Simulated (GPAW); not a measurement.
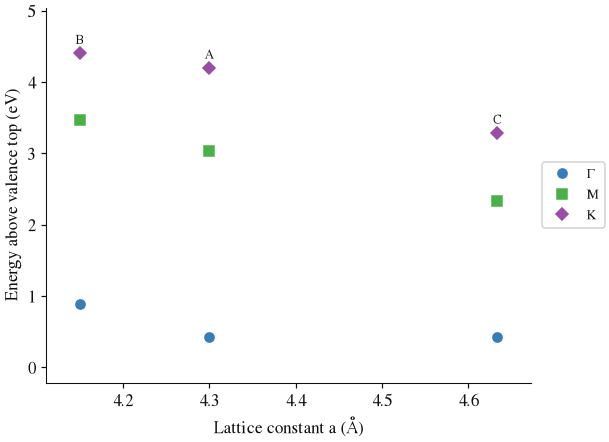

Lowest conduction level at each named k point, counted from the valence-band top at Γ, for three wurtzite crystals against the lattice constant, each in its database cell. All by GPAW with LDA, without spin-orbit coupling, no moments; potentials: the program's PAW data sets (release 1.2.1) made for this functional.

Which letter is which compound? They are CdS, CdTe and CdSe.

Answer. A is CdSe; B is CdS; C is CdTe.

How does the value at Γ change from S to Te?

Answer. CdS 0.89, CdSe 0.42 and CdTe 0.43 eV: it falls by 0.46 eV overall, and CdSe and CdTe lie too close to rank.

With the valence top at Γ, which of these have their lowest conduction level there too?

Answer. CdS, CdSe and CdTe (direct among these points).

| compound | a (Å) | k mesh | Γ (eV) | M (eV) | K (eV) |
| --- | --- | --- | --- | --- | --- |
| CdS | 4.150 | 6×6×3 | 0.89 | 3.47 | 4.41 |
| CdSe | 4.300 | 6×6×3 | 0.42 | 3.03 | 4.20 |
| CdTe | 4.633 | 6×6×3 | 0.43 | 2.33 | 3.29 |

LDA, GGA and most meta-GGA functionals understate gaps. Spin-orbit coupling is left out, which matters for Te and Se. The usual form of CdTe is zincblende. The cells aren't all at rest for this functional, so they lie at different pressures.

Cost: 3 timed runs behind this (LDA single point; inputs of 4 atoms) took 25 to 46 s of wall time each, on one thread of AMD EPYC 7571 or Arm Neoverse V2. The hosts were shared with other jobs, which can slow a run.
